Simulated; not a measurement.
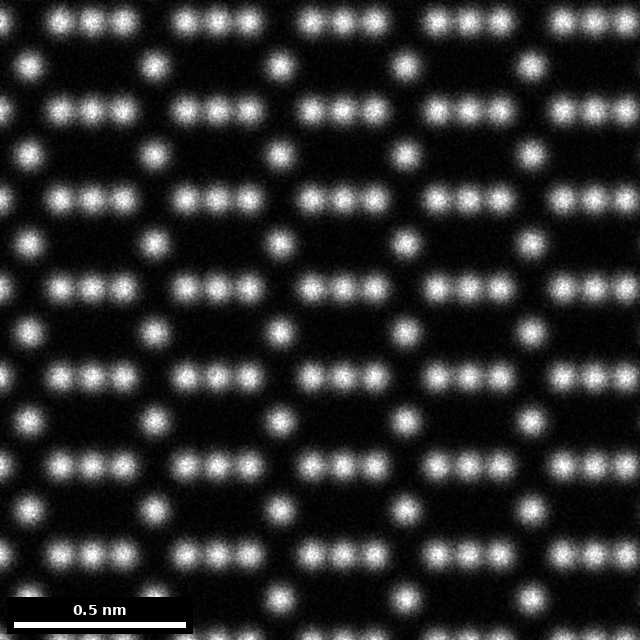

An image along [110] of one of the structures below (computed or model cells, partly hypothetical, each in its standard cell). The image is simulated as a sum over atoms of Z^1.6, blurred by a 0.61 Å probe (no channelling). Shot noise was added.

A. Ti
Space group P6_3/mmc (No. 194). a = 2.864 Å, b = 2.864 Å, c = 4.540 Å, α = 90.00°, β = 90.00°, γ = 120.00°
```tsv
atom	site	symmetry	x	y	z
Ti	2c	-6m2	0.3333	0.6667	0.2500
```

B. Ti
Space group Fd-3m:1 (No. 227). a = 5.700 Å, b = 5.700 Å, c = 5.700 Å, α = 90.00°, β = 90.00°, γ = 90.00°
```tsv
atom	site	symmetry	x	y	z
Ti	8b	-43m	0.2500	0.2500	0.7500
```

C. Ti
Space group Pm-3n (No. 223). a = 5.189 Å, b = 5.189 Å, c = 5.189 Å, α = 90.00°, β = 90.00°, γ = 90.00°
```tsv
atom	site	symmetry	x	y	z
Ti	2a	m-3.	0.0000	0.0000	0.0000
Ti	6c	-4m.2	0.2500	0.0000	0.5000
```

D. Ti
Space group P6_3/mmc (No. 194). a = 2.956 Å, b = 2.956 Å, c = 9.459 Å, α = 90.00°, β = 90.00°, γ = 120.00°
```tsv
atom	site	symmetry	x	y	z
Ti	2a	-3m.	0.0000	0.0000	0.0000
Ti	2c	-6m2	0.3333	0.6667	0.2500
```

> Which of them gives this image?

C, Ti. Along [110] the projected cells are A 2.48 × 4.54 Å, 90°; B 3.49 × 3.49 Å, 109°; C 2.59 × 3.67 Å, 90°; D 2.56 × 9.46 Å, 90°. The image repeats as C does.

Structure C: coordinates from a relaxation with the program, DFT, r2SCAN, plane waves (500 eV) with PAW, scalar-relativistic; the starting structure was generated, so it need not be a known form of this composition.

Timing: 4 timed runs behind this (inputs of 2 to 8 atoms) took 5.7 to 48 s of wall time each, on 1 to 4 threads of AMD EPYC 7R43 (Zen 3), where recorded. For example: r2SCAN relaxation, 48 s on 2 threads. Some hosts were shared with other jobs. The program was a development build.
